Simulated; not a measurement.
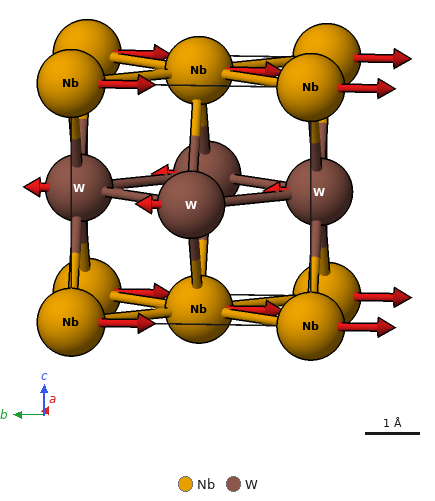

One vibrational mode of a crystal of NbW at the zone centre. Displacements are drawn as red arrows; their common scale and sign are arbitrary. Style: ball-and-stick. Shown: the conventional cell (2 times the calculation's cell), from a free direction. Lengths and directions refer to the drawn axes.

Theory: DFT LDA, scalar-relativistic, plane waves, PAW. (plane-wave cutoff 420 eV; k-point mesh 16 × 16 × 10; occupations fermi dirac; smearing width 0.15 eV; no spin polarisation)

The frequencies depend somewhat on the k-mesh and the smearing.

**What mode is this, and where does it lie in the spectrum?**

This is the B₂u mode at 21.0 meV, the lowest optical level, infrared-active by symmetry. The Nb sublattice moves against the W sublattice, along b; the kinetic energy is shared as Nb 66 %, W 34 %. The crystal is a metal, so free carriers screen the infrared response.

Run time: the LDA phonon run behind this needed 2.2 min (wall time) on one thread (processor not recorded). The program was a development build.
